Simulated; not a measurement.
A structure file:

```
CELL_PARAMETERS angstrom
3.83132 0.00000 0.00000
0.00000 6.13833 0.00000
0.00000 0.00000 6.33262
ATOMIC_POSITIONS crystal
Si 0.00000 0.33333 0.06301
Si 0.00000 0.66667 0.56301
Si 0.00000 0.33333 0.43699
Si 0.00000 0.66667 0.93699
Si 0.50000 0.83333 0.06301
Si 0.50000 0.16667 0.56301
Si 0.50000 0.83333 0.43699
Si 0.50000 0.16667 0.93699
```

Question: Before looking at a picture, describe the arrangement of atoms.

Answer: The element is silicon. Space group Cmcm (No. 63), lattice base-centred orthorhombic. The cell holds eight atoms. Si bonds to four Si in a distorted tetrahedral arrangement at 2.20 to 2.37 Å. The bonds build a three-dimensional framework.

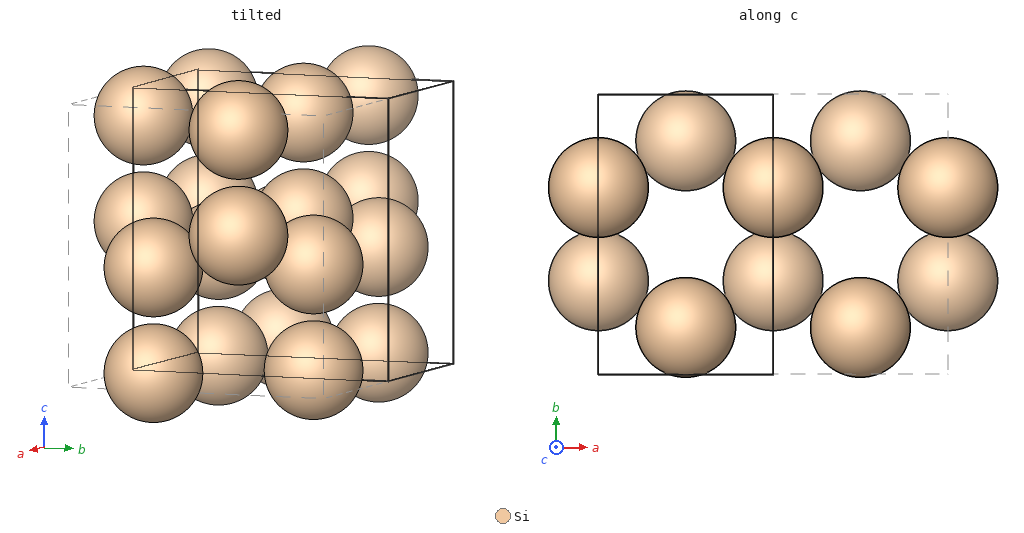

Shown here is a space-filling view of the crystal, taken slightly off an axis and along the c axis. The conventional unit cell (solid box) is repeated to 2×1×1 cells. Colours: silicon light orange.

The structure comes from a structure listed in the Materials Project. The cell was then strained or its atoms displaced on purpose. The program was used for an electronic-structure calculation on it.

At this level of theory the cell isn't at rest (compressed, at 7 GPa and force components up to 1.0 eV/Å), so its distances can differ from those at equilibrium, the more so the softer the solid.

Cost: the LDA single point behind this (4 atoms in its input) took 18 s of wall time on one thread (processor not recorded). The program was a development build.
